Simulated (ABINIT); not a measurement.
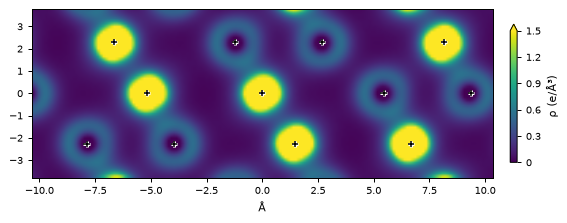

The valence charge density (pseudo) on a plane through atoms (crosses mark nuclei in the plane).

Theory: ABINIT 10.8.3, Kohn-Sham DFT of a periodic cell, PBE, JTH PAW PBE v2.0.

Candidates:
A. BaTiO$_{3}$, a = 4.00 Å, b = 4.00 Å, c = 4.02 Å, α = 90.00°, β = 90.00°, γ = 90.00°. Space group P1; not relaxed (largest force 0.6 eV/Å); computed pressure about 4 GPa in this cell.
B. TePt, a = 3.96 Å, b = 3.96 Å, c = 19.98 Å, α = 90.00°, β = 90.00°, γ = 120.00°. Space group R-3m; not relaxed (largest force 0.6 eV/Å); computed pressure about 7 GPa in this cell.
C. Na, a = 4.28 Å, b = 4.28 Å, c = 4.28 Å, α = 90.00°, β = 90.00°, γ = 90.00°. Space group Im-3m.

Which candidate gave the map?

Candidate B: TePt on the (110) plane of the conventional cell, which holds Pt and Te. Te–Pt (2.59 Å): ρ is about 0.53 e/Å³ halfway.

Run times: 3 timed runs behind this (PBE single point) took 20 s to 8.1 min of wall time each, on one thread of Arm Neoverse V1. Launch command: `abinit run.abi > log 2>&1`. The hosts were shared, so the times are rough.
